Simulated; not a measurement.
**Phonon calculation, with input and output: TiS2**

- system: TiS2 (3 atoms in the cell)
- method: DFT, r2SCAN, PAW with the program's default frozen-core files, scalar-relativistic; harmonic phonons by finite displacements, no spin polarisation

The structure derives from an entry of the Crystallography Open Database. It belongs to a series of runs on one base structure; here: zone-centre phonons by PAW under 4 GPa. Figures and captions count atoms from 1; the log counts them from 0 in places.

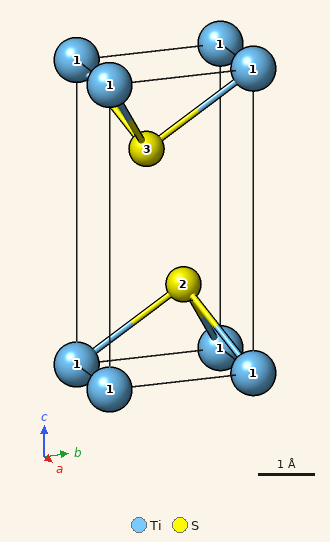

The structure as given in the input (ball-and-stick view of the cell of the calculation, seen slightly off an axis; atoms are numbered from 1 in the order of the input).

## The input
```yaml
crystal:
  lattice:
    - [3.37445815602, 0.0, 0.0]
    - [-1.68722907801, 2.92236648712, 0.0]
    - [0.0, 0.0, 5.5178349901]
  atoms:
    - { symbol: Ti, position: [0.0, 0.0, 0.0] }
    - { symbol: S, position: [0.333333333333, 0.666666666667, 0.255011979229] }
    - { symbol: S, position: [0.666666666667, 0.333333333333, 0.744988020771] }
kpoints:
  mp_grid: { grid: [10, 10, 6] }
scf:
  occupations: { method: fixed }
hamiltonian:
  xc: r2scan
  pseudopotentials: { kind: paw }
phonons:
  supercell: [1, 1, 1]
```

Machine: 1 thread of Intel Xeon (Sapphire Rapids), 64 GiB of memory available, shared host.

Run as:
```bash
dft run input.yaml --threads 1 --pin off --max-ram 3072MiB --backend cpu --events-out ev --progress --plain --runs-dir out
```

## Output
```
Engine: dft, x86_64-unknown-linux-gnu
Pseudopotentials: kind: paw
Pseudopotential: Ti, paw, valence charge 12, recommended cutoff 500 eV (meta_gga), Ti.paw
Pseudopotential: S, paw, valence charge 6, recommended cutoff 500 eV (meta_gga), S.paw
Functional definition: r2SCAN
  parameter k0 = 0.174
  parameter k1 = 0.065
  parameter a1 = 4.9479
  exchange = r2scan_x(k0 = k0, k1 = k1, a1 = a1)
  correlation = r2scan_c
Crystal: 3 atoms, lattice volume = 54.414 Å³
Basis set: ecut = 500 eV, 1389 PW (Γ), exchange–correlation on 125×125×225 points (125 copies of the dense FFT grid, shifted against one another)
Bands: 16, of which v1, the nominal top of the filled ones, is band 12 counted from 1 (11 counted from 0)
Symmetry: 12 space group operations
k-points: 72 of 600
Non-local potential: Ti, projectors of the file, l = 0: 3, l = 1: 2, l = 2: 3, l = 3: 1
Non-local potential: S, projectors of the file, l = 0: 2, l = 1: 2, l = 2: 2
PAW form: soft (Blöchl's): semilocal exchange-correlation on the pseudo side does not see the compensation charge
PAW frozen core: Ti, regenerated for the run's functional (the file was generated under x = pbe(κ = 0.804, μ = 0.2195149727645171), c = pbe(β = 0.06672455060314922))
PAW frozen core: S, regenerated for the run's functional (the file was generated under x = pbe(κ = 0.804, μ = 0.2195149727645171), c = pbe(β = 0.06672455060314922))
PAW one-centre angular grid: Ti, 590 points (default); XC on 160 Gauss nodes
PAW one-centre angular grid: S, 302 points (default); XC on 160 Gauss nodes
Initial density: superposition of atomic densities (neutral atoms: chi_scale 0, normalization atom), corrected by the library's trained network
Initial wavefunctions: pseudopotential atomic-orbital guess
Functional: x = r2scan, c = r2scan; τ floored in thin density (d = 2e-4 eV/Å³)
SCF iter   1: F=—  HF=-4320.456113 eV  |F-HF|=—  |Δ(HF+E_count)|=         —  Δρ=2.22e-2  dr2=4.79e-1  dr2_τ=4.55e-2  ethr=1.77e-3  ⟨swp⟩=4.9  Hψ=5714  notcnv=0  defer=74
preconditioner: auto → none  [insulator: Δε(μ)=0.231 eV  Ē_g=7.930 eV  n_scr=10 (ndim 8)  ℏωp=20.1 eV  f_vac=0.005  ε∞_Penn≈7.4]
SCF iter   2: F=—  HF=-4320.827995 eV  |F-HF|=—  |Δ(HF+E_count)|=   3.72e-1  Δρ=5.71e-2  dr2=3.63e0  dr2_τ=1.28e-1  ethr=1.77e-3  ⟨swp⟩=2.9  Hψ=2902  notcnv=0  defer=117  recentre
SCF iter   3: F=—  HF=-4320.454024 eV  |F-HF|=—  |Δ(HF+E_count)|=   3.74e-1  Δρ=7.42e-3  dr2=4.36e-2  dr2_τ=7.28e-4  ethr=1.77e-3  ⟨swp⟩=3.4  Hψ=2486  notcnv=0  defer=72
SCF iter   4: F=—  HF=-4320.452494 eV  |F-HF|=—  |Δ(HF+E_count)|=   1.53e-3  Δρ=5.68e-3  dr2=3.18e-2  dr2_τ=9.95e-4  ethr=1.82e-4  ⟨swp⟩=2.7  Hψ=2347  notcnv=0  defer=124
SCF iter   5: F=—  HF=-4320.448948 eV  |F-HF|=—  |Δ(HF+E_count)|=   3.55e-3  Δρ=2.33e-3  dr2=5.92e-3  dr2_τ=3.45e-5  ethr=1.33e-4  ⟨swp⟩=2.0  Hψ=1398  notcnv=0  defer=144
SCF iter   6: F=—  HF=-4320.448207 eV  |F-HF|=—  |Δ(HF+E_count)|=   7.41e-4  Δρ=5.97e-4  dr2=3.52e-4  dr2_τ=3.28e-6  ethr=2.47e-5  ⟨swp⟩=2.0  Hψ=1470  notcnv=0  defer=144
SCF iter   7: F=—  HF=-4320.448166 eV  |F-HF|=—  |Δ(HF+E_count)|=   4.15e-5  Δρ=3.87e-5  dr2=7.12e-7  dr2_τ=1.55e-7  ethr=1.47e-6  ⟨swp⟩=2.0  Hψ=1565  notcnv=0  defer=144
SCF iter   8: F=—  HF=-4320.448165 eV  |F-HF|=—  |Δ(HF+E_count)|=   2.19e-7  Δρ=5.50e-6  dr2=1.74e-8  dr2_τ=2.15e-9  ethr=2.97e-9  ⟨swp⟩=2.7  Hψ=2076  notcnv=0  defer=3
SCF iter   9: F=—  HF=-4320.448165 eV  |F-HF|=—  |Δ(HF+E_count)|=   4.43e-9  Δρ=4.18e-6  dr2=1.44e-8  dr2_τ=4.70e-10  ethr=7.24e-11  ⟨swp⟩=2.0  Hψ=1584  notcnv=0  defer=3
SCF iter  10: F=—  HF=-4320.448165 eV  |F-HF|=—  |Δ(HF+E_count)|=   1.69e-9  Δρ=1.03e-6  dr2=8.43e-10  dr2_τ=7.37e-12  ethr=6.01e-11  ⟨swp⟩=2.0  Hψ=1289  notcnv=0  defer=3
SCF iter  11: F=-4320.448165 eV  HF=-4320.448165 eV  |F-HF|=9.09e-13  |Δ(HF+E_count)|=  7.73e-11  Δρ=6.88e-8  dr2=3.21e-12  dr2_τ=1.24e-13  ethr=1.00e-12  ⟨swp⟩=4.7  Hψ=5888  notcnv=0
SCF 1 converged in 11 iterations: F = -4320.448165 eV  dr2 = 3.21e-12
  greatest PAW one-centre occupation: 1.000 electrons in one spin orbital (limit 2), on the Ti atom at site 0 (counted from 0), in its partial waves of l = 1
Initial density: handed on by an earlier stage of this run
Initial wavefunctions: those handed on with the density
iter 1 solved again at ethr=1.00e-12 eV; its pass at ethr=3.10e-3 eV (dr2=3.32e-12 eV) is discarded
SCF iter   1: F=—  HF=-4320.448165 eV  |F-HF|=—  |Δ(HF+E_count)|=         —  Δρ=6.88e-8  dr2=3.22e-12  dr2_τ=1.24e-13  ethr=1.00e-12  ⟨swp⟩=1.8  Hψ=5667  notcnv=0
preconditioner: auto → none  [insulator: Δε(μ)=0.038 eV  Ē_g=7.584 eV  n_scr=10 (ndim 8)  ℏωp=20.1 eV  f_vac=0.004  ε∞_Penn≈8.0]
SCF iter   2: F=-4320.448165 eV  HF=-4320.448165 eV  |F-HF|=1.46e-11  |Δ(HF+E_count)|=  3.64e-12  Δρ=1.13e-7  dr2=1.32e-11  dr2_τ=6.49e-13  ethr=1.00e-12  ⟨swp⟩=4.0  Hψ=3559  notcnv=0
SCF 2 converged in 2 iterations: F = -4320.448165 eV  dr2 = 1.32e-11
Symmetry: 2 space group operations
k-points: 172 of 600 (time reversal used)
iter 1 solved again at ethr=4.72e-8 eV; its pass at ethr=3.10e-3 eV (dr2=1.13e-5 eV) is discarded
SCF iter   1: F=—  HF=-4320.448147 eV  |F-HF|=—  |Δ(HF+E_count)|=         —  Δρ=1.49e-4  dr2=1.22e-5  dr2_τ=1.07e-6  ethr=4.72e-8  ⟨swp⟩=3.2  Hψ=16576  notcnv=0  defer=189
preconditioner: auto → none  [insulator: Δε(μ)=0.039 eV  Ē_g=7.584 eV  n_scr=10 (ndim 8)  ℏωp=20.1 eV  f_vac=0.004  ε∞_Penn≈8.0]
SCF iter   2: F=—  HF=-4320.448147 eV  |F-HF|=—  |Δ(HF+E_count)|=   7.61e-7  Δρ=5.53e-5  dr2=1.55e-6  dr2_τ=1.29e-7  ethr=4.72e-8  ⟨swp⟩=2.0  Hψ=4000  notcnv=0  defer=45
SCF iter   3: F=—  HF=-4320.448146 eV  |F-HF|=—  |Δ(HF+E_count)|=   6.57e-7  Δρ=3.49e-5  dr2=1.30e-6  dr2_τ=6.46e-8  ethr=6.45e-9  ⟨swp⟩=2.1  Hψ=4087  notcnv=0  defer=56
SCF iter   4: F=—  HF=-4320.448146 eV  |F-HF|=—  |Δ(HF+E_count)|=   1.93e-7  Δρ=1.52e-5  dr2=1.34e-7  dr2_τ=8.59e-9  ethr=5.43e-9  ⟨swp⟩=2.0  Hψ=3690  notcnv=0  defer=56
SCF iter   5: F=—  HF=-4320.448146 eV  |F-HF|=—  |Δ(HF+E_count)|=   6.93e-8  Δρ=1.83e-5  dr2=3.77e-7  dr2_τ=1.39e-8  ethr=5.58e-10  ⟨swp⟩=3.0  Hψ=5288  notcnv=0  defer=56  recentre
SCF iter   6: F=—  HF=-4320.448146 eV  |F-HF|=—  |Δ(HF+E_count)|=   4.58e-8  Δρ=4.01e-6  dr2=5.87e-9  dr2_τ=4.35e-10  ethr=5.58e-10  ⟨swp⟩=2.1  Hψ=3760  notcnv=0  defer=56
SCF iter   7: F=—  HF=-4320.448146 eV  |F-HF|=—  |Δ(HF+E_count)|=   3.97e-9  Δρ=4.39e-7  dr2=5.82e-11  dr2_τ=7.10e-12  ethr=2.44e-11  ⟨swp⟩=2.8  Hψ=4721  notcnv=0  defer=56
SCF iter   8: F=-4320.448146 eV  HF=-4320.448146 eV  |F-HF|=1.82e-12  |Δ(HF+E_count)|=  5.46e-11  Δρ=1.11e-7  dr2=3.48e-12  dr2_τ=3.70e-13  ethr=1.00e-12  ⟨swp⟩=4.4  Hψ=13106  notcnv=0
SCF 3 converged in 8 iterations: F = -4320.448146 eV  dr2 = 3.48e-12
iter 1 solved again at ethr=3.28e-8 eV; its pass at ethr=3.10e-3 eV (dr2=7.87e-6 eV) is discarded
SCF iter   1: F=—  HF=-4320.448145 eV  |F-HF|=—  |Δ(HF+E_count)|=         —  Δρ=1.07e-4  dr2=6.48e-6  dr2_τ=4.97e-7  ethr=3.28e-8  ⟨swp⟩=3.0  Hψ=14303  notcnv=0  defer=194
preconditioner: auto → none  [insulator: Δε(μ)=0.036 eV  Ē_g=7.581 eV  n_scr=10 (ndim 8)  ℏωp=20.1 eV  f_vac=0.004  ε∞_Penn≈8.1]
SCF iter   2: F=—  HF=-4320.448145 eV  |F-HF|=—  |Δ(HF+E_count)|=   3.58e-7  Δρ=7.64e-5  dr2=5.65e-6  dr2_τ=2.26e-7  ethr=2.70e-8  ⟨swp⟩=2.0  Hψ=3862  notcnv=0  defer=172
SCF iter   3: F=—  HF=-4320.448144 eV  |F-HF|=—  |Δ(HF+E_count)|=   1.17e-6  Δρ=8.55e-5  dr2=8.28e-6  dr2_τ=2.98e-7  ethr=2.36e-8  ⟨swp⟩=2.2  Hψ=3964  notcnv=0  defer=99
SCF iter   4: F=—  HF=-4320.448143 eV  |F-HF|=—  |Δ(HF+E_count)|=   5.97e-7  Δρ=1.36e-5  dr2=6.38e-8  dr2_τ=5.60e-9  ethr=2.36e-8  ⟨swp⟩=2.3  Hψ=3502  notcnv=0  defer=7
SCF iter   5: F=—  HF=-4320.448143 eV  |F-HF|=—  |Δ(HF+E_count)|=   3.22e-7  Δρ=6.24e-6  dr2=1.37e-8  dr2_τ=1.49e-9  ethr=2.66e-10  ⟨swp⟩=2.1  Hψ=3995  notcnv=0  defer=19
SCF iter   6: F=—  HF=-4320.448143 eV  |F-HF|=—  |Δ(HF+E_count)|=   7.56e-9  Δρ=1.89e-6  dr2=8.25e-10  dr2_τ=8.03e-11  ethr=5.72e-11  ⟨swp⟩=2.2  Hψ=4032  notcnv=0  defer=19
SCF iter   7: F=—  HF=-4320.448143 eV  |F-HF|=—  |Δ(HF+E_count)|=  9.49e-10  Δρ=3.45e-7  dr2=6.06e-11  dr2_τ=7.41e-12  ethr=3.44e-12  ⟨swp⟩=2.0  Hψ=4598  notcnv=0  defer=19
SCF iter   8: F=-4320.448143 eV  HF=-4320.448143 eV  |F-HF|=1.82e-12  |Δ(HF+E_count)|=  9.09e-13  Δρ=1.14e-7  dr2=4.18e-12  dr2_τ=2.85e-13  ethr=1.00e-12  ⟨swp⟩=4.3  Hψ=13049  notcnv=0
SCF 4 converged in 8 iterations: F = -4320.448143 eV  dr2 = 4.18e-12
iter 1 solved again at ethr=4.61e-12 eV; its pass at ethr=3.10e-3 eV (dr2=1.11e-9 eV) is discarded
SCF iter   1: F=—  HF=-4320.448145 eV  |F-HF|=—  |Δ(HF+E_count)|=         —  Δρ=1.38e-6  dr2=1.40e-9  dr2_τ=2.61e-9  ethr=4.61e-12  ⟨swp⟩=3.1  Hψ=14746  notcnv=0  defer=172
preconditioner: auto → none  [insulator: Δε(μ)=0.039 eV  Ē_g=7.585 eV  n_scr=10 (ndim 8)  ℏωp=20.1 eV  f_vac=0.004  ε∞_Penn≈8.0]
SCF iter   2: F=—  HF=-4320.448145 eV  |F-HF|=—  |Δ(HF+E_count)|=   1.14e-9  Δρ=2.24e-6  dr2=5.44e-9  dr2_τ=2.28e-10  ethr=4.61e-12  ⟨swp⟩=2.7  Hψ=4783  notcnv=0  defer=172  recentre
SCF iter   3: F=—  HF=-4320.448145 eV  |F-HF|=—  |Δ(HF+E_count)|=  7.30e-10  Δρ=5.18e-7  dr2=1.43e-10  dr2_τ=5.01e-12  ethr=4.61e-12  ⟨swp⟩=3.0  Hψ=5174  notcnv=0  defer=172
SCF iter   4: F=—  HF=-4320.448145 eV  |F-HF|=—  |Δ(HF+E_count)|=  2.73e-12  Δρ=2.00e-7  dr2=1.46e-11  dr2_τ=1.14e-12  ethr=1.00e-12  ⟨swp⟩=1.7  Hψ=2948  notcnv=0  defer=172
SCF iter   5: F=-4320.448145 eV  HF=-4320.448145 eV  |F-HF|=9.09e-13  |Δ(HF+E_count)|=  4.55e-12  Δρ=7.21e-8  dr2=1.58e-12  dr2_τ=1.69e-13  ethr=1.00e-12  ⟨swp⟩=5.9  Hψ=11405  notcnv=0
SCF 5 converged in 5 iterations: F = -4320.448145 eV  dr2 = 1.58e-12
SCF converged after 2 iterations
Free energy (F): -4320.448165 eV
Harris-Foulkes:  -4320.448165 eV  (|F-HF|=1.46e-11)
Internal energy: -4320.448165 eV  (E = F + TS)
E sigma→0 (E₀):  -4320.448165 eV
Fermi energy:    8.559622 eV
--- Per-component energies (eV) ---
  E_band       = -218.463850
  E_kinetic    = 487.439514
  E_local      = -1488.320555  (includes V_loc(G=0)·N_el)
  E_nonlocal   = 61.623565
  E_hartree    = 607.501031
  E_xc         = -278.281539
  E_vxc        = -324.094464  (∫ρ·V_xc dr)
  E_paw        = -2274.373367  (= ΣΔE_a)
  E_vpaw       = -187.984328  (= ΣTr[D̂ρ^β])
  E_aug_tail   = 0.000093  (compensation charges beyond the density's cutoff)
  E_vtau       = 17.870116  (kinetic-family band-sum trace: ∫τ·v_τ [+ j·A + Jᵃ·Aᵃ] dr)
  E_ewald      = -1435.563916
  E_core_change = -0.472991  (= ΣΔE_core)
  E_smearing   = -0.000000  (= −TS)
  E_closure    = 0.000000  (closes the sum)
  Σ components = -4320.448165   (vs F -4320.448165, Δ=0.00e0)
--- Forces (eV/Å), atoms counted from 1 ---
  atom   1  Ti     0.00000000    -0.00000000     0.00000000
  atom   2  S      0.00000000     0.00000000    -0.00070131
  atom   3  S      0.00000000    -0.00000000     0.00070131
  max |Σ_I F_I| component: 1.05e-30 eV/Å
--- Band table (eV; the first three rows and the last of 72) ---
  k-point 0: bands = ["-51.6050", "-26.7807", "-26.7244", "-26.7244", "-6.2436", "-4.2527", "2.6026", "5.3476", "5.3476", "8.4906", "8.4906", "8.5596", "9.0702", "9.0702", "9.5636", "12.1188"]
  k-point 1: bands = ["-51.6050", "-26.7807", "-26.7244", "-26.7244", "-6.1579", "-4.4175", "2.9237", "5.3625", "5.3625", "7.8399", "8.4263", "8.4263", "9.0653", "9.0653", "9.9004", "12.2212"]
  k-point 2: bands = ["-51.6050", "-26.7809", "-26.7244", "-26.7244", "-5.9283", "-4.7940", "3.7544", "5.3934", "5.3934", "6.6055", "8.3048", "8.3048", "9.0529", "9.0529", "10.1872", "12.4273"]
  k-point 71: bands = ["-51.5891", "-26.8415", "-26.8124", "-26.7457", "-4.1923", "-4.1081", "3.5433", "3.5988", "4.6044", "5.0862", "6.0939", "6.1105", "9.7657", "10.0461", "10.2901", "12.1237"]
--- Phonons: 3 displaced members + reference (amplitude 0.0025 Å, Σ member SCF iterations 21) ---
  symmetry images taken by strict's conditions (phonons.symmetry_images: auto; settled by no image being taken that strict refuses)
  ASR residual: 1.285e-3 → 0.000e0 eV/Å²; symmetrization residual: 3.854e-4 eV/Å²
  largest component of a force at the reference: 7.0e-4 eV/Å
  ASR residual per site (eV/Å²): 1.28e-3 4.29e-4 4.29e-4
  Γ frequencies (cm⁻¹): 0.00 0.00 0.00 133.06 133.06 258.31 258.31 357.53 389.00
  density of states and harmonic sums: on the 21×21×11 q-mesh, interpolated from the force constants of a 1×1×1 supercell (no non-analytic term)
  largest difference from the sums on the solved wave vectors: F 4.77e-1 eV, S 7.35e-4 and C_V 2.58e-4 eV/K
  zero-point energy: 0.113595 eV/cell   skipped modes (ω ≤ 0): 3   left out of the sums: 6.87e-5 of the cell's modes: C_V's classical limit lies that fraction below 3 k_B per atom; for a crystal, a wire or a layer, F and S can be off by more, and a phonons.interpolated_qmesh denser along its periods is the remedy for the sampling
```

## Summary

| quantity | value |
| --- | --- |
| outcome | converged |
| space group (tolerance 0.01 Å) | P-3m1 (164) |
| electrons treated | 24 |
| free energy | −4320.4482 eV |
| Fermi energy | 8.560 eV |
| largest force (length of the vector) | 0.001 eV/Å |
| wall time | 68 s |
| peak memory | 0.76 GiB |

## Notes

Warnings of the run: filled and empty bands overlap.
